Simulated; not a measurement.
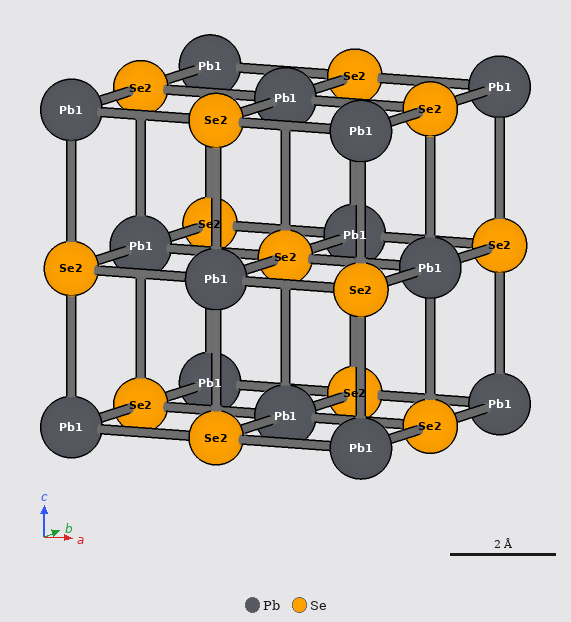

The structure as given in the input (ball-and-stick view of the cell 4 times as large as that of the calculation, set on its symmetry axes, seen slightly off an axis; atoms are numbered from 1 in the order of the input).

Geometry relaxation, with input and output: PbSe

System: PbSe (Fm-3m, 2 atoms in the cell).
Method: DFT PBE+D3(BJ), scalar-relativistic, plane waves, PAW, no spin polarisation.

The structure derives from an entry of the Crystallography Open Database. Figures and captions count atoms from 1; the log counts them from 0 in places.

### What the program printed
```
Engine: dft, aarch64-unknown-linux-gnu
Pseudopotentials: kind: paw
Pseudopotential: Pb, paw, valence charge 14, recommended cutoff 420 eV (normal), Pb.paw
Pseudopotential: Se, paw, valence charge 16, recommended cutoff 420 eV (normal), Se.paw
Functional definition: PBE
  parameter kappa = 0.804
  parameter beta = 0.06672455060314922
  exchange = pbe_x(kappa = kappa, mu = beta*pi^2/3)
  correlation = pbe_c(beta = beta)
Crystal: 2 atoms, lattice volume = 57.342 Å³
Basis set: ecut = 420 eV, 1139 PW (Γ), exchange–correlation on 60×60×60 points (8 copies of the dense FFT grid, shifted against one another)
Bands: 19, of which v1, the nominal top of the filled ones, is band 15 counted from 1 (14 counted from 0)
Symmetry: 48 space group operations
Space group: Fm-3m (ITA 225), of the structure as read, at distance tolerance 3.9e-5 Å
k-points: 47 of 1000
Non-local potential: Pb, projectors of the file, l = 0: 2, l = 1: 2, l = 2: 2, l = 3: 2
Non-local potential: Se, projectors of the file, l = 0: 2, l = 1: 2, l = 2: 3, l = 3: 1
PAW form: soft (Blöchl's): semilocal exchange-correlation on the pseudo side does not see the compensation charge
PAW one-centre angular grid: Pb, 590 points (default); XC on 64 Gauss nodes
PAW one-centre angular grid: Se, 590 points (default); XC on 64 Gauss nodes
Initial density: superposition of atomic densities (neutral atoms: chi_scale 0, normalization atom), corrected by the library's trained network
Initial wavefunctions: pseudopotential atomic-orbital guess
Functional: x = pbe(κ = 0.804, μ = 0.2195149727645171), c = pbe(β = 0.06672455060314922)
SCF iter   1: F=—  HF=-17377.339727 eV  |F-HF|=—  |Δ(HF+E_count)|=         —  Δρ=6.12e-4  dr2=2.32e-4  ethr=1.77e-3  ⟨swp⟩=6.4  Hψ=4328  notcnv=0
preconditioner: auto → none  [insulator: Δε(μ)=0.288 eV  Ē_g=15.320 eV  σ=0.010 eV  W_gap=1.00  n_scr=14 (ndim 8)  ℏωp=21.9 eV  f_vac=0.019  D(μ)=0.00/eV (n_scr^D=0)  ε∞_Penn≈3.0]
SCF iter   2: F=—  HF=-17377.339059 eV  |F-HF|=—  |Δ(HF+E_count)|=   6.69e-4  Δρ=3.62e-4  dr2=4.07e-5  ethr=7.74e-7  ⟨swp⟩=2.7  Hψ=2239  notcnv=0
SCF iter   3: F=—  HF=-17377.339067 eV  |F-HF|=—  |Δ(HF+E_count)|=   8.39e-6  Δρ=1.87e-4  dr2=1.02e-5  ethr=1.36e-7  ⟨swp⟩=2.0  Hψ=1598  notcnv=0
SCF iter   4: F=—  HF=-17377.339086 eV  |F-HF|=—  |Δ(HF+E_count)|=   1.90e-5  Δρ=7.22e-5  dr2=4.08e-6  ethr=3.40e-8  ⟨swp⟩=2.0  Hψ=1591  notcnv=0
SCF iter   5: F=—  HF=-17377.339085 eV  |F-HF|=—  |Δ(HF+E_count)|=   1.68e-6  Δρ=2.06e-5  dr2=2.73e-7  ethr=1.36e-8  ⟨swp⟩=2.0  Hψ=1351  notcnv=0
SCF iter   6: F=-17377.339085 eV  HF=-17377.339085 eV  |F-HF|=8.69e-10  |Δ(HF+E_count)|=   1.19e-7  Δρ=2.03e-6  dr2=1.13e-9  ethr=3.33e-10  ⟨swp⟩=9.2  Hψ=6493  notcnv=0
SCF 1 converged in 6 iterations: F = -17377.339085 eV  dr2 = 1.13e-9
  Residual-converged pass: ⟨swp⟩=1.1  Hψ=1084  notcnv=0  max |occ|·‖R‖ = 7.0e-9 eV (tolerance 1.0e-8 eV)  dr2=1.13e-9  dr2_onsite=6.32e-10  max |Δocc| = 2.1e-99
  greatest PAW one-centre occupation: 1.000 electrons in one spin orbital (limit 2), on the Se atom at site 1 (counted from 0), in its partial waves of l = 2
relax step   1: F+E_penalty+E_count = -17377.33908452 eV  Δ(F+E_penalty+E_count) = +0.000e0 eV  max|allowed force component| = 1.479e-30 eV/Å  Δτ_max = 0.0000 Å  P = +0.328 GPa  Ω = 57.342 Å³  (6 SCF iters, dr2 threshold 1.00e-7 eV, accepted)
Crystal: 2 atoms, lattice volume = 57.876 Å³
Initial density: handed on by an earlier stage of this run
Initial wavefunctions: those handed on with the density
iter 1 solved again at ethr=5.13e-7 eV; its pass at ethr=3.10e-3 eV (dr2=1.54e-4 eV) is discarded
SCF iter   1: F=—  HF=-17377.339320 eV  |F-HF|=—  |Δ(HF+E_count)|=         —  Δρ=1.89e-4  dr2=3.79e-5  ethr=5.13e-7  ⟨swp⟩=2.4  Hψ=5338  notcnv=0
preconditioner: auto → none  [insulator: Δε(μ)=0.318 eV  Ē_g=15.284 eV  σ=0.010 eV  W_gap=1.00  n_scr=14 (ndim 8)  ℏωp=21.8 eV  f_vac=0.024  D(μ)=0.00/eV (n_scr^D=0)  ε∞_Penn≈3.0]
SCF iter   2: F=—  HF=-17377.339315 eV  |F-HF|=—  |Δ(HF+E_count)|=   5.02e-6  Δρ=1.06e-4  dr2=8.08e-6  ethr=1.26e-7  ⟨swp⟩=2.0  Hψ=1095  notcnv=0
SCF iter   3: F=—  HF=-17377.339315 eV  |F-HF|=—  |Δ(HF+E_count)|=   5.27e-7  Δρ=4.34e-5  dr2=1.55e-6  ethr=2.69e-8  ⟨swp⟩=3.0  Hψ=1584  notcnv=0
SCF iter   4: F=-17377.339315 eV  HF=-17377.339315 eV  |F-HF|=1.89e-8  |Δ(HF+E_count)|=   3.13e-7  Δρ=6.98e-6  dr2=2.32e-8  ethr=6.67e-10  ⟨swp⟩=6.7  Hψ=5838  notcnv=0
SCF 2 converged in 4 iterations: F = -17377.339315 eV  dr2 = 2.32e-8
relax step   2: F+E_penalty+E_count = -17377.33931549 eV  Δ(F+E_penalty+E_count) = -2.310e-4 eV  max|allowed force component| = 2.367e-30 eV/Å  Δτ_max = 0.0000 Å  P = -0.153 GPa  Ω = 57.876 Å³  energy of the carried Pulay correction = -5.447e-5 eV  (4 SCF iters, dr2 threshold 2.00e-7 eV, accepted)
Crystal: 2 atoms, lattice volume = 57.705 Å³
iter 1 solved again at ethr=5.14e-8 eV; its pass at ethr=3.10e-3 eV (dr2=1.54e-5 eV) is discarded
SCF iter   1: F=—  HF=-17377.339417 eV  |F-HF|=—  |Δ(HF+E_count)|=         —  Δρ=5.90e-5  dr2=3.74e-6  ethr=5.14e-8  ⟨swp⟩=2.6  Hψ=5229  notcnv=0
preconditioner: auto → none  [insulator: Δε(μ)=0.307 eV  Ē_g=15.297 eV  σ=0.010 eV  W_gap=1.00  n_scr=14 (ndim 8)  ℏωp=21.9 eV  f_vac=0.023  D(μ)=0.00/eV (n_scr^D=0)  ε∞_Penn≈3.0]
SCF iter   2: F=—  HF=-17377.339416 eV  |F-HF|=—  |Δ(HF+E_count)|=   1.40e-6  Δρ=3.36e-5  dr2=7.68e-7  ethr=1.25e-8  ⟨swp⟩=2.0  Hψ=1086  notcnv=0
SCF iter   3: F=—  HF=-17377.339415 eV  |F-HF|=—  |Δ(HF+E_count)|=   2.07e-8  Δρ=1.30e-5  dr2=1.40e-7  ethr=2.56e-9  ⟨swp⟩=2.9  Hψ=1586  notcnv=0
SCF iter   4: F=-17377.339416 eV  HF=-17377.339416 eV  |F-HF|=1.64e-9  |Δ(HF+E_count)|=   1.07e-8  Δρ=2.07e-6  dr2=2.09e-9  ethr=1.95e-10  ⟨swp⟩=9.0  Hψ=5582  notcnv=0
SCF 3 converged in 4 iterations: F = -17377.339416 eV  dr2 = 2.09e-9
relax step   3: F+E_penalty+E_count = -17377.33941550 eV  Δ(F+E_penalty+E_count) = -1.000e-4 eV  max|allowed force component| = 1.315e-30 eV/Å  Δτ_max = 0.0000 Å  P = -0.001 GPa  Ω = 57.705 Å³  energy of the carried Pulay correction = -3.712e-5 eV  (4 SCF iters, dr2 threshold 5.86e-8 eV, accepted)
Initial wavefunctions: pseudopotential atomic-orbital guess (no wavefunctions were taken with the density)
iter 1 solved again at ethr=9.68e-8 eV; its pass at ethr=3.10e-3 eV (dr2=2.90e-5 eV) is discarded
SCF iter   1: F=—  HF=-17377.336609 eV  |F-HF|=—  |Δ(HF+E_count)|=         —  Δρ=4.86e-4  dr2=3.58e-6  ethr=9.68e-8  ⟨swp⟩=3.0  Hψ=6899  notcnv=0
preconditioner: auto → none  [insulator: Δε(μ)=0.309 eV  Ē_g=15.297 eV  σ=0.010 eV  W_gap=1.00  n_scr=14 (ndim 8)  ℏωp=21.9 eV  f_vac=0.024  D(μ)=0.00/eV (n_scr^D=0)  ε∞_Penn≈3.0]
SCF iter   2: F=—  HF=-17377.338756 eV  |F-HF|=—  |Δ(HF+E_count)|=   2.15e-3  Δρ=2.44e-4  dr2=1.15e-6  ethr=1.19e-8  ⟨swp⟩=2.0  Hψ=1263  notcnv=0
SCF iter   3: F=—  HF=-17377.339327 eV  |F-HF|=—  |Δ(HF+E_count)|=   5.70e-4  Δρ=1.05e-4  dr2=1.97e-7  ethr=3.83e-9  ⟨swp⟩=2.0  Hψ=1128  notcnv=0
SCF iter   4: F=—  HF=-17377.339454 eV  |F-HF|=—  |Δ(HF+E_count)|=   1.27e-4  Δρ=1.16e-5  dr2=5.70e-9  ethr=6.55e-10  ⟨swp⟩=2.0  Hψ=1587  notcnv=0
SCF iter   5: F=—  HF=-17377.339456 eV  |F-HF|=—  |Δ(HF+E_count)|=   1.47e-6  Δρ=1.11e-6  dr2=3.52e-10  ethr=1.90e-11  ⟨swp⟩=2.0  Hψ=1591  notcnv=0
SCF iter   6: F=—  HF=-17377.339456 eV  |F-HF|=—  |Δ(HF+E_count)|=   8.04e-9  Δρ=2.34e-7  dr2=4.38e-11  ethr=1.17e-12  ⟨swp⟩=2.0  Hψ=1102  notcnv=0
SCF iter   7: F=-17377.339456 eV  HF=-17377.339456 eV  |F-HF|=1.09e-11  |Δ(HF+E_count)|=  1.35e-10  Δρ=7.73e-8  dr2=6.10e-12  ethr=1.00e-12  ⟨swp⟩=5.8  Hψ=3516  notcnv=0
SCF 4 converged in 7 iterations: F = -17377.339456 eV  dr2 = 6.10e-12
relax step   4: F+E_penalty+E_count = -17377.33945553 eV  Δ(F+E_penalty+E_count) = -4.003e-5 eV  max|allowed force component| = 9.861e-31 eV/Å  Δτ_max = 0.0000 Å  P = -0.002 GPa  Ω = 57.705 Å³  stress off target by 1.53e-3 GPa  SCF on the basis re-selected at this cell (its energy is not comparable with the rows above)  (7 SCF iters)
```

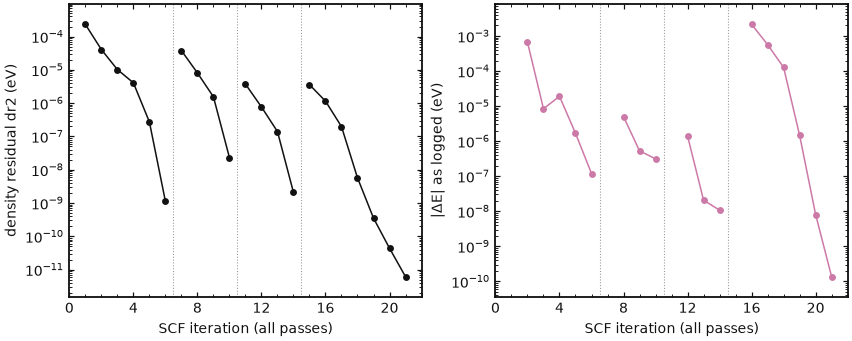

Convergence of the self-consistent field: density residual dr2 and size of the energy change against the SCF iteration. The dotted lines part the SCF passes of the relaxation: geometry steps, rejected trials and re-solves on a re-selected basis. The passes take 6, 4, 4 and 7 iterations.

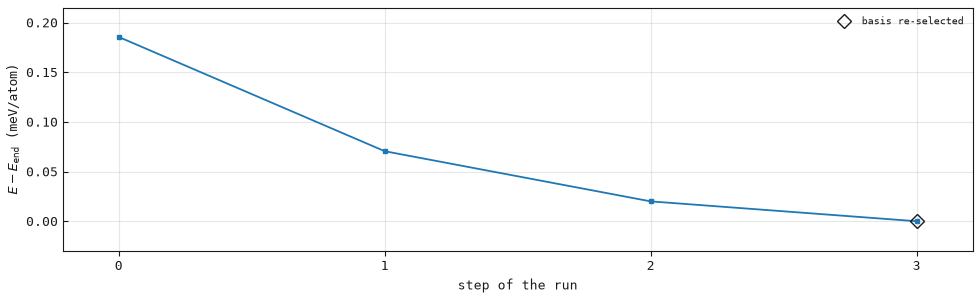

Progress of the relaxation, step by step (the first geometry is step 0 here and step 1 in the log). The atoms keep their places relative to the cell (all moves are under 0.005 Å). Cell: a = b = c 6.121 → 6.134 Å (+0.2 %). Volume +0.6 %. Among the contacts that change: Pb1–Se2 3.061 → 3.067 Å. The space group stays Fm-3m (No. 225). After 2 geometry steps the energy has fallen by 0.2 meV per atom. All forces vanish by symmetry, so only the cell relaxes. Pressure: 0.33 GPa at the start and 0.00 GPa at the end. A last SCF at the same geometry on a re-selected plane-wave basis shifts the energy by next to nothing (0.0 meV per atom). (Atoms are counted from 1 in the order of the input.)

```
basis re-selected at this cell: Δ(F+E_penalty+E_count) = -4.003e-5 eV, ΔP = -0.000 GPa vs the last step (what re-selecting the basis moved, of the pressure what is left beyond the Pulay correction that the steps carried, after the strain that the cell walked since its last selection, with what the two solves' SCF thresholds leave and, on support functions, any second-order correction that the steps lacked; it is no measure of the basis error at this ecutwfc). This SCF's stress stands 1.53e-3 GPa from its target on what of the cell is left free (relax.cell.stress_tol is 5.00e-2 GPa) and its largest allowed force component is 9.86e-31 eV/Å (relax.f_tol is 5.00e-3 eV/Å): within both
SCF converged after 7 iterations
Free energy (F): -17377.339456 eV
Harris-Foulkes:  -17377.339456 eV  (|F-HF|=1.09e-11)
Internal energy: -17377.339456 eV  (E = F + TS)
E sigma→0 (E₀):  -17377.339456 eV
Fermi energy:    9.080264 eV
--- Per-component energies (eV) ---
  E_band       = -427.484591
  E_kinetic    = 406.089408
  E_local      = -3537.681032  (includes V_loc(G=0)·N_el)
  E_nonlocal   = -245.939941
  E_hartree    = 1646.724189
  E_xc         = -325.771203
  E_vxc        = -231.461867  (∫ρ·V_xc dr)
  E_paw        = -12314.655409  (= ΣΔE_a)
  E_vpaw       = -111.939040  (= ΣTr[D̂ρ^β])
  E_aug_tail   = -0.000624  (compensation charges beyond the density's cutoff)
  E_ewald      = -3005.372795
  E_disp       = -0.732048  (pairwise vdW)
  E_smearing   = -0.000000  (= −TS)
  E_closure    = 0.000000  (closes the sum)
  Σ components = -17377.339456   (vs F -17377.339456, Δ=0.00e0)
--- Forces (eV/Å), atoms counted from 1 ---
  atom   1  Pb    -0.00000000     0.00000000     0.00000000
  atom   2  Se     0.00000000    -0.00000000     0.00000000
  max |Σ_I F_I| component: 1.45e-30 eV/Å
--- Stress (GPa, compression-positive) ---
       -0.001530      -0.000000      -0.000000
       -0.000000      -0.001530       0.000000
       -0.000000      -0.000000      -0.001530
  P = ⅓ Tr σ = -0.0015 GPa (-0.015 kbar)
--- Band table (eV; the first three rows and the last of 47) ---
  k-point 0: bands = ["-38.2680", "-38.2680", "-38.2657", "-38.2657", "-38.2657", "-7.9065", "-7.9065", "-7.9065", "-7.9023", "-7.9023", "-4.6160", "2.6209", "7.0749", "7.0749", "7.0749", "13.6250", "13.6250", "13.6250", "15.4626"]
  k-point 1: bands = ["-38.2680", "-38.2680", "-38.2657", "-38.2657", "-38.2657", "-7.9062", "-7.9061", "-7.9061", "-7.9020", "-7.9020", "-4.5406", "2.3659", "7.1009", "7.1009", "7.2554", "12.8741", "13.1648", "13.1648", "15.3186"]
  k-point 2: bands = ["-38.2680", "-38.2680", "-38.2657", "-38.2657", "-38.2657", "-7.9114", "-7.9114", "-7.9052", "-7.8946", "-7.8946", "-4.3264", "1.7457", "7.1782", "7.1782", "7.6645", "11.6566", "12.2830", "12.2830", "15.3043"]
  k-point 46: bands = ["-38.2681", "-38.2680", "-38.2657", "-38.2657", "-38.2656", "-7.9948", "-7.9038", "-7.9003", "-7.8849", "-7.8630", "-3.1802", "0.9938", "4.4939", "5.0136", "7.7774", "11.2710", "13.5357", "14.1991", "15.8873"]
--- Relaxed structure (3 steps of the walk, 3 accepted, 1 SCFs on fresh bases) ---
  F+E_penalty+E_count = -17377.33945553 eV   max|allowed force component| = 9.861e-31 eV/Å   (the final SCF, on the basis selected at the relaxed cell)
  cell:  # Å, volume = 57.7051 Å³
    - [1.7833802115134572e-34, 3.0671009719908384, 3.0671009719908384]
    - [3.0671009719908384, 1.2738430082239067e-35, 3.0671009719908384]
    - [3.0671009719908384, 3.0671009719908384, -4.967987732073199e-34]
  atoms:
    - { symbol: Pb, position: [-1.2699812087980186e-36, 9.422441226553186e-37, 1.5977182949392096e-36] }
    - { symbol: Se, position: [0.5, 0.5, 0.5] }
```

### Trajectory as extended XYZ (Å, eV, eV/Å), 4 frames, from step=1 to step=4
```
2
Lattice="0.0000 3.0606 3.0606 3.0606 0.0000 3.0606 3.0606 3.0606 0.0000" Properties=species:S:1:pos:R:3:forces:R:3 step=1 energy=-17377.33908 pressure_GPa=0.33
Pb    0.0000    0.0000    0.0000    0.0000   0.0000   0.0000
Se    3.0606    3.0606    3.0606    0.0000   0.0000   0.0000
2
Lattice="0.0000 3.0701 3.0701 3.0701 0.0000 3.0701 3.0701 3.0701 0.0000" Properties=species:S:1:pos:R:3:forces:R:3 step=2 energy=-17377.33932 pressure_GPa=-0.15
Pb    0.0000    0.0000    0.0000    0.0000   0.0000   0.0000
Se    3.0701    3.0701    3.0701    0.0000   0.0000   0.0000
2
Lattice="0.0000 3.0671 3.0671 3.0671 0.0000 3.0671 3.0671 3.0671 0.0000" Properties=species:S:1:pos:R:3:forces:R:3 step=3 energy=-17377.33942 pressure_GPa=-0.00
Pb    0.0000    0.0000    0.0000    0.0000   0.0000   0.0000
Se    3.0671    3.0671    3.0671    0.0000   0.0000   0.0000
2
Lattice="0.0000 3.0671 3.0671 3.0671 0.0000 3.0671 3.0671 3.0671 0.0000" Properties=species:S:1:pos:R:3:forces:R:3 step=4 energy=-17377.33946 pressure_GPa=-0.00
Pb    0.0000    0.0000    0.0000    0.0000   0.0000   0.0000
Se    3.0671    3.0671    3.0671    0.0000   0.0000   0.0000
```

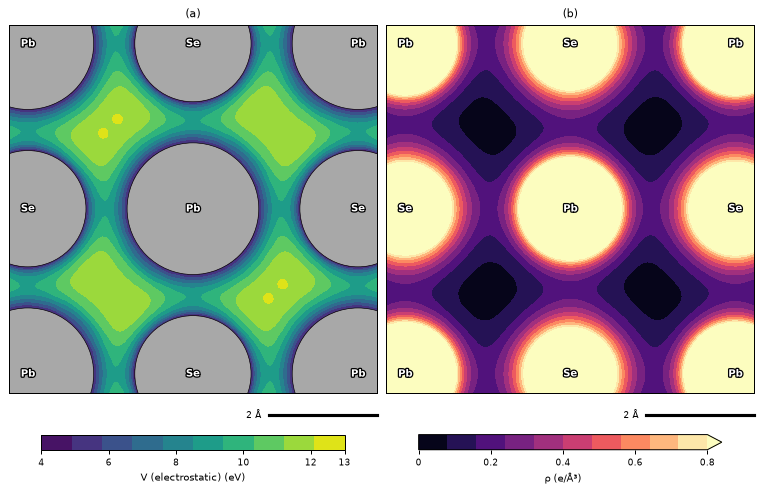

(a) electrostatic potential energy of an electron; (b) valence charge density (pseudo) on the (100) plane of the conventional cell. Grey discs, where drawn, cover atomic cores. The plane passes through Pb and Se nuclei. Pb–Se (3.07 Å): the density is about 0.21 e/Å³ at the midpoint. Away from the nuclei the density in this plane falls to 0.05 e/Å³ at its lowest. Outside the cores the potential energy rises away from the atoms and is highest about 2.0 Å from the nearest atoms; outside the discs it spans about 8 eV, and its zero is arbitrary. In a PAW calculation such maps are meaningful between the atoms, not at the nuclei.

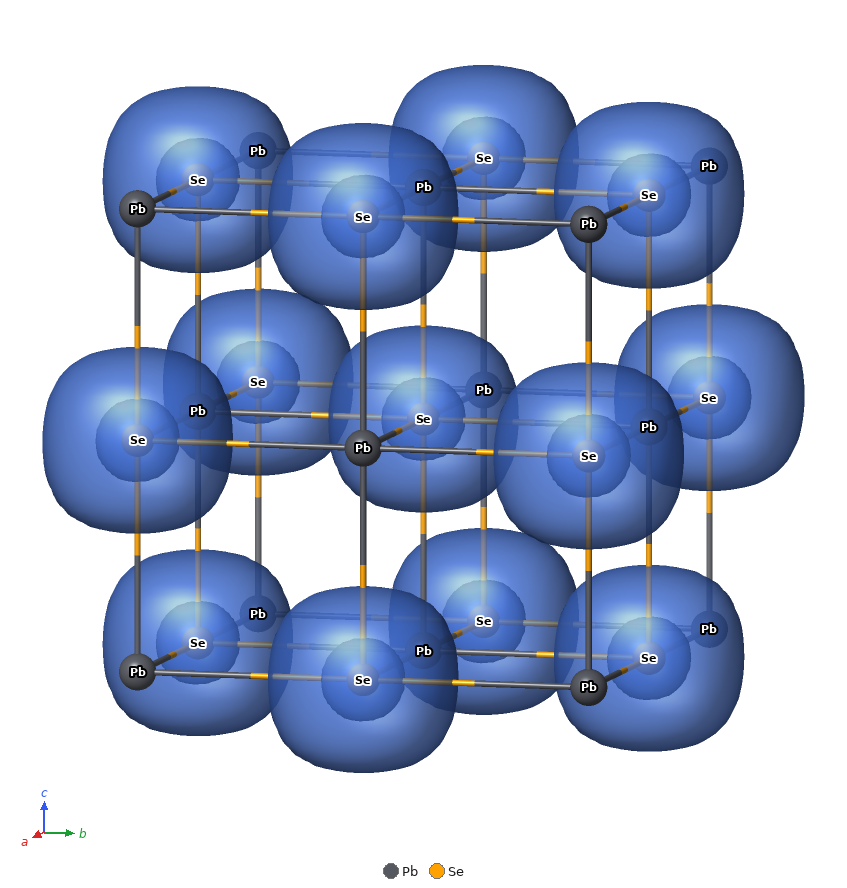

Isosurface of the electron localisation function at 0.65 (blue), seen slightly off an axis. Only the valence region is drawn (cores and ρ < 0.01 e/Å³ removed). Sticks mark near contacts. The outline is the cell set on symmetry axes. Values along some short contacts: Pb–Se (3.07 Å): the ELF peaks at about 0.80 in the valence shell of Se, 0.8 Å from its nucleus, and drops to about 0.25 between the two atoms.

The run was set up as follows.

### Input
```yaml
crystal:
  lattice:
    - [0.0, 3.06065, 3.06065]
    - [3.06065, 0.0, 3.06065]
    - [3.06065, 3.06065, 0.0]
  atoms:
    - { symbol: Pb, position: [0.0, 0.0, 0.0] }
    - { symbol: Se, position: [0.5, 0.5, 0.5] }
basis:
  ecutwfc: 420
kpoints:
  mp_grid: { grid: [10, 10, 10] }
hamiltonian:
  xc: pbe
  dispersion: d3bj
scf:
  occupations: { method: gaussian, width: 0.01 }
output:
  forces: true
  stress: true
  eigenvalues: true
  write_density: true
  write_potential: true
  elf: true
  volumetric_format: npy
relax:
  adjacent_minimum: "off"
  f_tol: 0.005
  max_steps: 80
  cell: { stress_tol: 0.05 }
```

Launched with:
```bash
dft run input.yaml --threads 1 --pin off --max-ram 2560MiB --backend cpu --events-out ev --progress --plain --runs-dir out
```

### Results in brief

```csv
quantity,value
outcome,converged
space group (tolerance 0.01 Å),Fm-3m (225)
electrons treated,30
free energy,−17377.3395 eV
Fermi energy,9.080 eV
gap on the k-point mesh,0.31 eV
pressure,0.00 GPa
final volume,57.71 Å³
largest force (length of the vector) at the end,under 0.001 eV/Å
final cell,"a = 4.338 Å, b = 4.338 Å, c = 4.338 Å, α = 60.00°, β = 60.00°, γ = 60.00°"
hardware,"1 thread of Arm Neoverse V2, 24 GiB of memory available, shared host"
wall time,9.7 s
peak memory,0.36 GiB
```

### Notes

Spin–orbit coupling is left out, which matters for Pb.
